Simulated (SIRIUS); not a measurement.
# Pt: 7 runs along one coordinate

System: Pt (Im-3m, 1 atom in the cell).
Method: Kohn-Sham DFT of a periodic cell, PBEsol, dojo-sr-pbesol-0.4.1-standard, no spin polarisation (SIRIUS 7.10.0).

The 7 runs differ only in the geometry, by an even scaling of the cell at fixed fractional positions. The structure derives from a Materials Project entry.

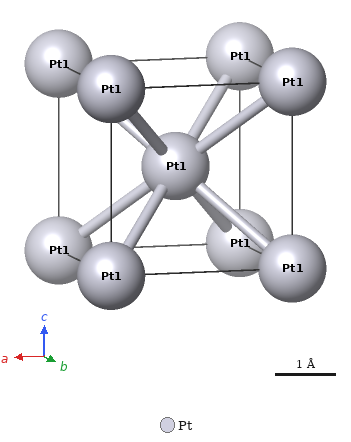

Figure 1. The structure of run 4 (ball-and-stick view of the cell 2 times as large as that of the calculation, set on its symmetry axes, seen at an oblique angle; atoms are numbered from 1 in the order of the input). An atom can appear more than once, as a periodic image.

**Input of run 4**
```
{
  "control": {
    "processing_unit": "cpu",
    "verbosity": 2,
    "num_bands_to_print": 16,
    "print_forces": true,
    "print_stress": true
  },
  "parameters": {
    "electronic_structure_method": "pseudopotential",
    "xc_functionals": ["XC_GGA_X_PBE_SOL", "XC_GGA_C_PBE_SOL"],
    "gk_cutoff": 9.2,
    "pw_cutoff": 18.4,
    "ngridk": [12, 12, 12],
    "shiftk": [0, 0, 0],
    "smearing": "fermi_dirac",
    "smearing_width": 0.0018374661,
    "num_bands": 16,
    "num_mag_dims": 0,
    "num_dft_iter": 100,
    "energy_tol": 1e-08,
    "density_tol": 1e-06
  },
  "iterative_solver": {
    "type": "davidson",
    "min_tolerance": 1e-09,
    "tolerance_scale": [0.1, 0.25]
  },
  "mixer": {
    "type": "anderson",
    "beta": 0.7,
    "max_history": 8
  },
  "settings": {
    "tol_ne": 1e-10,
    "pseudo_grid_cutoff": 6.5
  },
  "unit_cell": {
    "lattice_vectors": [
      [-2.993741921155, 2.993741921155, 2.993741921155],
      [2.993741921155, -2.993741921155, 2.993741921155],
      [2.993741921155, 2.993741921155, -2.993741921155]
    ],
    "atom_coordinate_units": "lattice",
    "atom_types": ["Pt"],
    "atom_files": {
      "Pt": "Pt.json"
    },
    "atoms": {
      "Pt": [
        [0.0, 0.0, 0.0]
      ]
    }
  }
}
```

Command:
```bash
upf_to_json Pt.upf
OMP_NUM_THREADS=1 sirius.scf --input=sirius.json --output=out.json --task=0
```

Lattice vectors (Å) and fractional positions of run 4:
```
  -1.584220    1.584220    1.584220
   1.584220   -1.584220    1.584220
   1.584220    1.584220   -1.584220
Pt  0.000000  0.000000  0.000000
```

Run 2 differs from it as follows:
```diff
-      [-2.993741921155, 2.993741921155, 2.993741921155],
-      [2.993741921155, -2.993741921155, 2.993741921155],
-      [2.993741921155, 2.993741921155, -2.993741921155]
+      [-2.953280989431, 2.953280989431, 2.953280989431],
+      [2.953280989431, -2.953280989431, 2.953280989431],
+      [2.953280989431, 2.953280989431, -2.953280989431]
```

**Results, with one run withheld**

```tsv
run	volume per atom (Å³)	free energy per atom, from the lowest run given (meV)	pressure (GPa)
1	14.950	0.00	4.14
2	15.268	?	?
3	15.586	6.70	−7.08
4	15.904	25.36	−11.67
5	16.222	52.56	−15.68
6	16.540	87.18	−19.17
7	16.858	128.27	−22.20
```

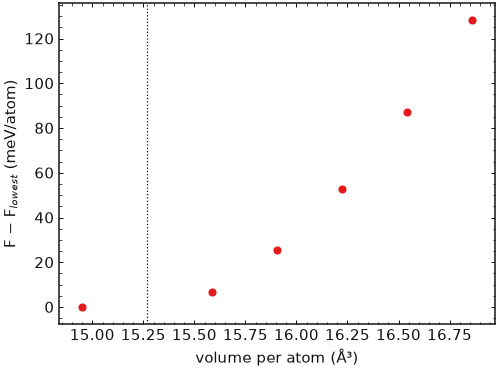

Figure 2. Free energy per atom of the runs given; the dotted line marks run 2.

Estimate the energy of run 2 from the others.

A cubic polynomial in V^(−2/3) (the Birch–Murnaghan form), fitted to the 6 runs given, misses them by at most 0.01 meV per atom. With x = V^(−2/3) − 0.15756 Å⁻², it reads F = 31.878 − 12142 x + 1.0357e+06 x² + 4.773e+06 x³ (meV per atom). At run 2 it gives −2.23 meV per atom, and the run itself gives −2.22. The slope of the fit gives a pressure −dF/dV of −1.81 GPa there, and the run prints −1.84 GPa. The fit has its minimum at 15.167 Å³ per atom, where V d²F/dV² gives 279 GPa: the bulk modulus at this level, since symmetry fixes the shape and the positions.

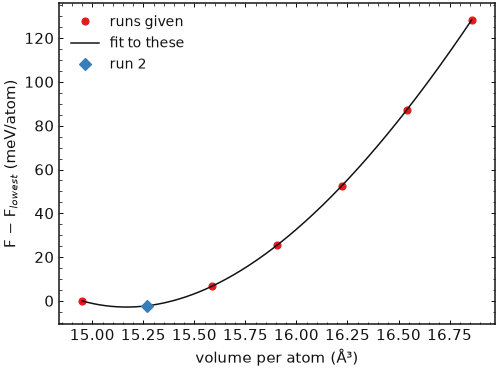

Figure 3. The fit and the withheld run.

**Some lines of the output (run 2)**
```
[...]
[find] Free energy (E-TS)             :    -130.55322536 (Ha),    -261.10645073 (Ry)
[find] Efermi                         :       0.83499600
[find] Total energy                   :    -130.55301391 (Ha),    -261.10602781 (Ry)
[find] Free energy (E-TS)             :    -130.55322558 (Ha),    -261.10645116 (Ry)
[find] Efermi                         :       0.83506746
[find] Total energy                   :    -130.55301391 (Ha),    -261.10602782 (Ry)
[find] Free energy (E-TS)             :    -130.55322560 (Ha),    -261.10645121 (Ry)
[find] Efermi                         :       0.83506274
[find] Total energy                   :    -130.55301392 (Ha),    -261.10602784 (Ry)
[find] Free energy (E-TS)             :    -130.55322561 (Ha),    -261.10645122 (Ry)
[find] Efermi                         :       0.83506782
[find] Efermi                         :       0.83506611
[find] Efermi                         :       0.83506615
[find] Efermi                         :       0.83506618
```

Notes: Spin–orbit coupling is left out, which matters for Pt.

Run times: 7 timed runs behind this (PBEsol single point) took 22 to 32 s of wall time each (median 30 s), on one thread of Arm Neoverse V2. The hosts were shared with other jobs.
